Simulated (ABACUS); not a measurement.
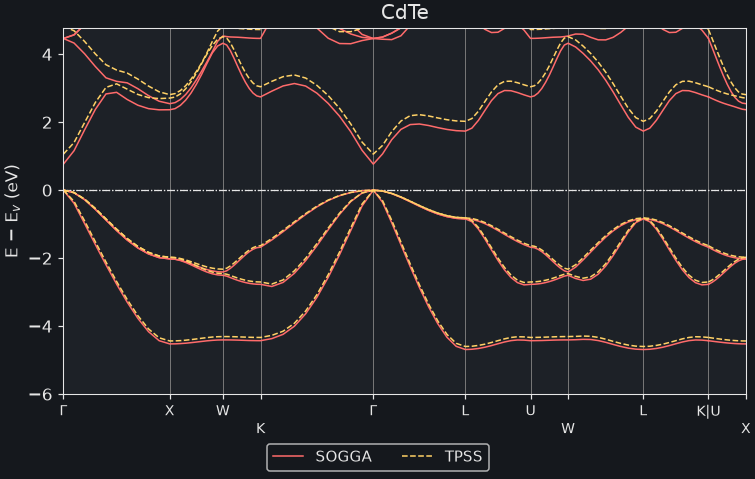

Band structures of zincblende CdTe, space group F-43m, 2 atoms in the primitive cell (cubic a = 6.410 Å), by two methods on the same cell. Each is counted from its own valence-band top.

Q: What changes from one method to the other?

A: SOGGA gives a gap of 0.77 eV along the path and TPSS gives a gap of 1.06 eV along the path. Over the top 3 filled bands the two differ by 0.06 eV on average.

Settings. SOGGA: GBRV ultrasoft 1.5 PBEsol, no spin polarisation, no spin-orbit coupling, 544 eV cutoff, Fermi-Dirac smearing of 0.05 eV (ABACUS 3.10.1). TPSS: SG15 ONCV 1.2 PBE, no spin polarisation, no spin-orbit coupling, 1619 eV cutoff, Fermi-Dirac smearing of 0.05 eV (ABACUS 3.10.1).

The density is read from an earlier self-consistent run, whose mesh may be coarse. The potentials were made for another functional. Spin-orbit coupling is left out, which matters for Te. LDA, GGA and most meta-GGA functionals understate gaps.

Run times: of two timed runs behind this (inputs of 2 atoms), the shorter needed 7.7 s of wall time and the longer 2.2 min, on 4 MPI ranks of Intel Xeon 6975P-C (Granite Rapids) or Intel Xeon Platinum 8488C (Sapphire Rapids). The hosts were shared with other jobs, which can slow a run.
